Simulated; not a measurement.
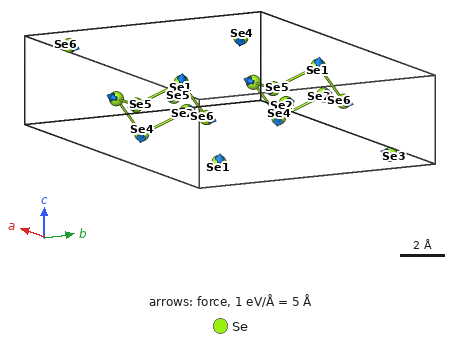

Starting geometry of solid Se (set up in R-3) with the computed forces as blue arrows. A ball-and-stick model of the conventional cell (3 times the calculation's cell), seen from a free direction. Lengths and directions refer to the drawn axes.

Level of theory: DFT r2SCAN, scalar-relativistic, plane waves, PAW. Settings: plane-wave cutoff 500 eV; k-point mesh 6 × 6 × 6; occupations gaussian; smearing width 0.02 eV; no spin polarisation; cell and atoms relaxed; force threshold 0.005 eV/Å; at most 80 steps.

Question: Is this structure relaxed? If not, where do the atoms go?

Answer: It isn't relaxed: the largest force vector, on Se atoms, is 0.11 eV/Å. The final displacements have little in common with the starting forces (cosine between the two patterns −0.13). Over 6 accepted moves (8 points after the start) the energy falls by 6.6 meV per atom. The largest force component goes from 0.1 to 0.0015 eV/Å. Pressure: 1.18 GPa at the start and 0.01 GPa at the end. The line search rejected the trial step at point 3 of the run, counted from 0. At 1 point the geometry stayed and the basis and grid were re-selected for the new cell (energy shift of 0.1 meV per atom at most each time). The largest moves relative to the cell, 0.048 Å, are those of Se1, Se2, Se3, Se4, Se5 and Se6. Se4 goes in a general direction near [−1 0 3]. The volume changes by +8.1 %, with a = b 11.362 → 11.364 Å (0.0 %), c 4.429 → 4.785 Å (+8.0 %). Near-neighbour distances that change, for instance: Se1–Se5 2.356 → 2.366 Å. The space group stays R-3 (No. 148). Cost: 5.9 min on 1 thread of Intel(R) Xeon(R) Platinum 8375C CPU @ 2.90GHz (Ice Lake), on a shared host, peak memory 1.2 GiB.
